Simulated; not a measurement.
System: NiSi, space group Pmmn (No. 59), 4 atoms in the cell.

```xyz
4
Lattice="2.9428 0.0000 0.0000 0.0000 3.2803 0.0000 0.0000 0.0000 4.6774" Properties=species:S:1:pos:R:3 pbc="T T T"
Ni    1.4714    1.6402    1.6020
Ni    0.0000    0.0000    3.0754
Si    1.4714    1.6402    3.9438
Si    0.0000    0.0000    0.7337
```

Computed with an electronic-structure code: LDA, built-in PAW, collinear spin, ferromagnetic start that ends with little or no moment, no spin-orbit coupling, 9×8×6 k mesh, 420 eV cutoff, Fermi-Dirac smearing of 0.05 eV.

What will the band structure look like? The path is Γ–X–S–Y–Γ–Z–U–R–T–Z|Y–T|U–X|S–R.

A metal: 4 bands cross the Fermi level along this path. Bands cross the Fermi level on Γ–X, Γ–Z, Z–U, U–R, R–T, T–Z and S–R, and not on X–S, S–Y, Y–Γ, Y–T and U–X. At S the nearest levels lie 1.61 eV below and 1.57 eV above the Fermi level.

The PAW data sets were made with another functional. The cell is at −5 GPa in this functional. The cell is a database's computed one. In reduced coordinates of the cell that was run, X is (0.5, 0, 0), S is (0.5, 0.5, 0), Y is (0, 0.5, 0), Z is (0, 0, 0.5), U is (0.5, 0, 0.5), R is (0.5, 0.5, 0.5) and T is (0, 0.5, 0.5).

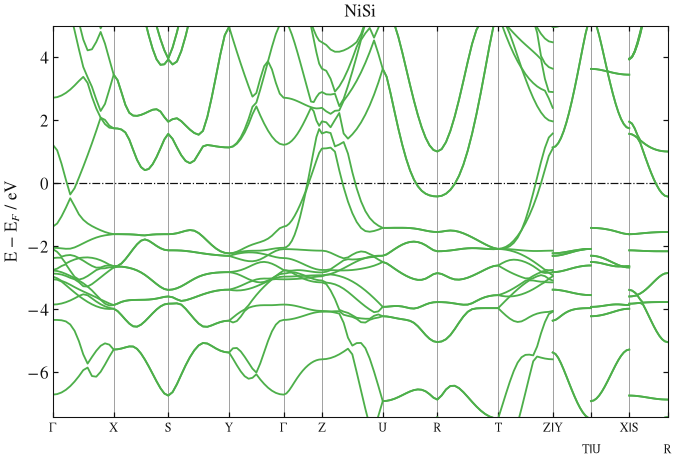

Band structure. Energies are counted from the Fermi level.

Cost: the LDA band structure behind this (4 atoms in its input) took 22 s of wall time on 2 threads of Arm Neoverse V1, with a peak memory of 0.51 GiB. Command: `dft run input.yaml --threads 2 --pin off --max-ram 5632MiB --backend cpu --events-out ev --progress --plain --runs-dir out`. The host was shared with other jobs. The program was a development build.
